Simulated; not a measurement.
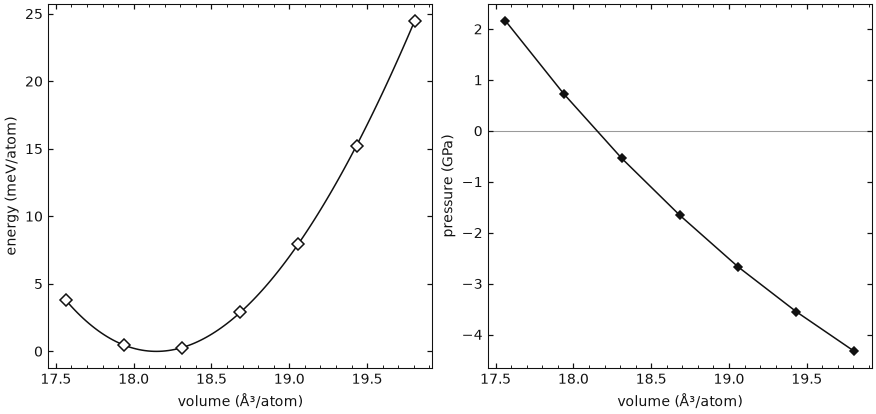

Plotted: energy and pressure against volume for Ga, space group Cmcm (No. 63).

The given structure:
```yaml
crystal:
  lattice:
    - [1.45000, -4.06500, 0.00000]
    - [1.45000, 4.06500, 0.00000]
    - [0.00000, 0.00000, 3.17000]
  atoms:
    - { symbol: Ga, position: [0.13300, 0.86700, 0.75000] }
    - { symbol: Ga, position: [0.86700, 0.13300, 0.25000] }
```

Computed with an electronic-structure code: all-electron LAPW DFT, no spin polarisation; energies at scaled volumes of the given cell, shape and fractions fixed, counted from the fit's minimum, third-order Birch-Murnaghan fit. Level: r2SCAN.

| setting | value |
| --- | --- |
| k mesh | 10×10×8 |
| occupations | Fermi–Dirac |
| smearing width | 0.05 eV |
| potentials | all electron LAPW, scalar relativistic |
| program settings | basis error eV/atom 0.001 |

How stiff is the solid, and where is its volume at rest?

Answer. A third-order Birch–Murnaghan fit gives V0 = 18.15 Å³/atom, B0 = 61.1 GPa and B′ = 4.8.

How does the pressure vary with volume?

Answer. It falls from 2.16 GPa at volume 17.56 Å³/atom to −4.33 GPa at 19.81 Å³/atom, and changes sign near 18.15 Å³/atom.

Caveats: the atomic fractions, and in a volume scan the shape, are frozen while scaling, which makes layered, chain and framework solids too stiff.

Cost: a run of the r2SCAN equation of state behind this (2 atoms in its input) took 4.4 min (wall time) on one thread of AMD EPYC 7R43 (Zen 3). The host was shared, and the program was a development build.
